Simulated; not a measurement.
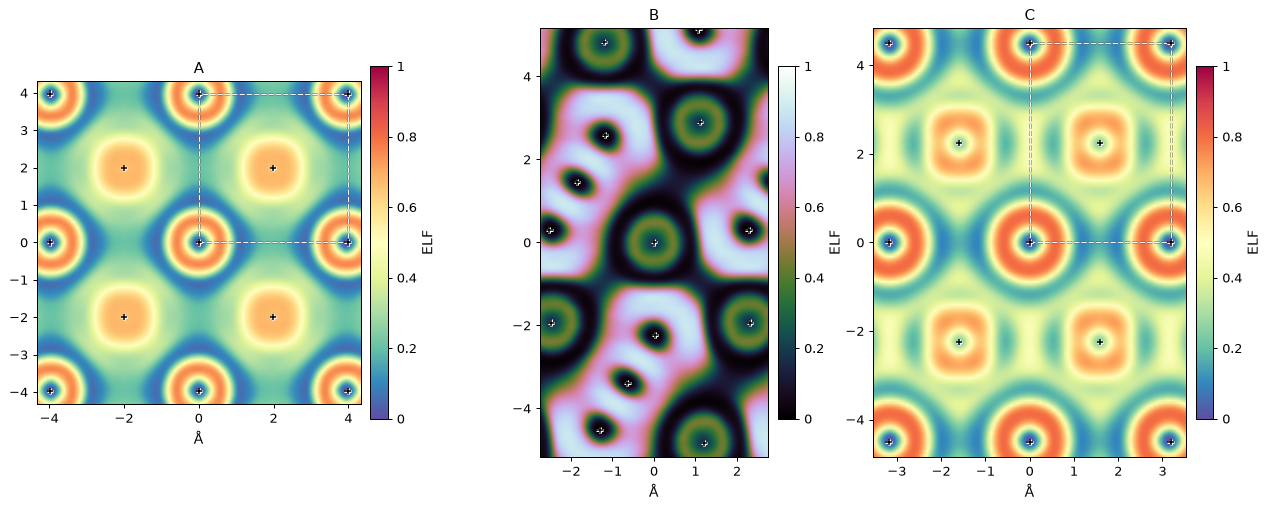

The electron localisation function of 3 systems, each on a plane through atoms (crosses mark nuclei in the plane).

Level of theory: DFT PBEsol, scalar-relativistic, plane waves, PAW.

System 1: ScPt₃, the (001) plane of the conventional cell. Space group Pm-3m; changed on purpose from its base cell (volume × 1.02, shape and atoms relaxed); computed pressure about −4 GPa in this cell; computed without spin polarisation.

System 2: ZrOs, the (110) plane of the conventional cell. Space group Pm-3m; computed pressure about 15 GPa in this cell; computed without spin polarisation.

```
Zr Os
1.0
     3.18428    0.00000    0.00000
     0.00000    3.18428    0.00000
     0.00000    0.00000    3.18428
Zr Os
1 1
Direct
  0.50000 0.50000 0.50000
  0.00000 0.00000 0.00000
```

System 3: Mg₂C₃, the (010) plane of the conventional cell. Space group C2/m.

```yaml
crystal:
  lattice:
    - [4.79718, 0.00000, 0.00584]
    - [0.00000, 4.65479, 0.00000]
    - [-1.21264, 0.00000, 4.82840]
  atoms:
    - { symbol: Mg, position: [0.30926, 0.50000, 0.19963] }
    - { symbol: Mg, position: [0.80926, 0.00000, 0.19963] }
    - { symbol: Mg, position: [0.19074, 0.00000, 0.80037] }
    - { symbol: Mg, position: [0.69074, 0.50000, 0.80037] }
    - { symbol: C, position: [0.30026, 0.00000, 0.26280] }
    - { symbol: C, position: [0.80026, 0.50000, 0.26280] }
    - { symbol: C, position: [0.19974, 0.50000, 0.73720] }
    - { symbol: C, position: [0.69974, 0.00000, 0.73720] }
    - { symbol: C, position: [0.00000, 0.50000, 0.50000] }
    - { symbol: C, position: [0.50000, 0.00000, 0.50000] }
```

Q: Which map belongs to which system?

A: Panel A is system 1, ScPt₃: the plane holds Sc and Pt. Sc–Pt (2.81 Å): the ELF is about 0.25 at the midpoint (no shared electron pair shows on this line). Panel B is system 3, Mg₂C₃: the plane holds Mg and C. C–C (1.33 Å): the ELF peaks at about 0.90 between the atoms. Panel C is system 2, ZrOs: the plane holds Zr and Os. Zr–Os (2.76 Å): the ELF is about 0.30 at the midpoint; no localised pair shows between them.

Time and hardware: 3 timed runs behind this (inputs of 2 to 5 atoms) needed 11 s to 1.8 min of wall time each, on one thread of various Arm Neoverse processors. Of these: PBEsol single point (4 atoms), 11 s; PBEsol cell relaxation (5 atoms), 1.8 min. Launch command of the longest: `dft run input.yaml --threads 1 --pin off --max-ram 2560MiB --backend cpu --events-out ev --progress --plain --runs-dir out`. Each time covers all that its run computed. The hosts were shared, so the times are rough. The program was a development build.
